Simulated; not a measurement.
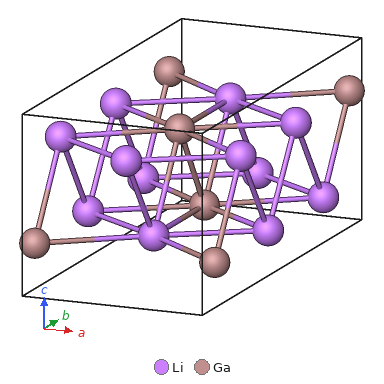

System: Li₂Ga, space group Cmcm (No. 63). The picture shows the conventional cell.

Structure:
```xyz
6
Lattice="2.2294 -4.6871 0.0000 2.2294 4.6871 0.0000 0.0000 0.0000 4.2925" Properties=species:S:1:pos:R:3 pbc="T T T"
Li    2.2294   -0.8156    3.2193
Li    2.2294    0.8156    1.0731
Li    2.2294    2.4286    3.2193
Li    2.2294   -2.4286    1.0731
Ga    2.2294   -3.9592    3.2193
Ga    2.2294    3.9592    1.0731
```

Method: third-order Birch-Murnaghan fit to density functional energies at scaled volumes of the given relaxed cell, shape and atoms relaxed at each volume (as far as symmetry leaves them free); energies count from the fitted minimum; plane waves with PAW datasets, Γ-centred k mesh. Level: PBEsol, no spin polarisation.

- wave cutoff: 420 eV
- k mesh: 10×10×8
- occupations: Gaussian
- smearing width: 0.1 eV

What does the calculation give for the energy above the minimum and pressure against volume? The volume takes the values 13.157, 13.606, 14.054, 14.503, 14.951, 15.400, 15.849, 16.447 Å³/atom.

A third-order Birch–Murnaghan fit gives V0 = 14.95 Å³/atom, B0 = 34.6 GPa and B′ = 4.1. The energy above the minimum is 29.0 meV/atom at volume 13.157 Å³/atom and 13.6 meV/atom at 16.447 Å³/atom; the lowest computed point is at volume 14.951 Å³/atom (0.0 meV/atom). The pressure falls from 5.77 GPa at volume 13.157 Å³/atom to −2.69 GPa at 16.447 Å³/atom, and changes sign near 14.95 Å³/atom. The solid is metallic at every point.

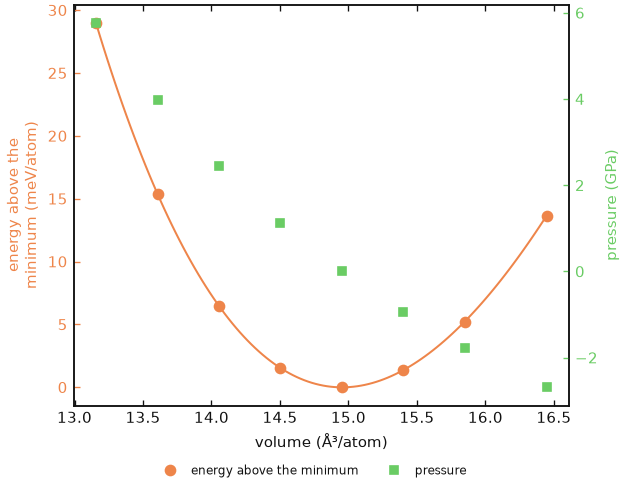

Wall times with 6 atoms in the input, where recorded: PBEsol fixed-volume relaxation (7 runs), 70 to 84 s each; PBEsol cell relaxation, 2.1 min. They ran on one thread of Arm Neoverse V2. Launch command: `dft run input.yaml --threads 1 --pin off --max-ram 2560MiB --backend cpu --events-out ev --progress --plain --runs-dir out`. This isn't a like-for-like benchmark. The hosts were shared with other jobs. The program was a development build.
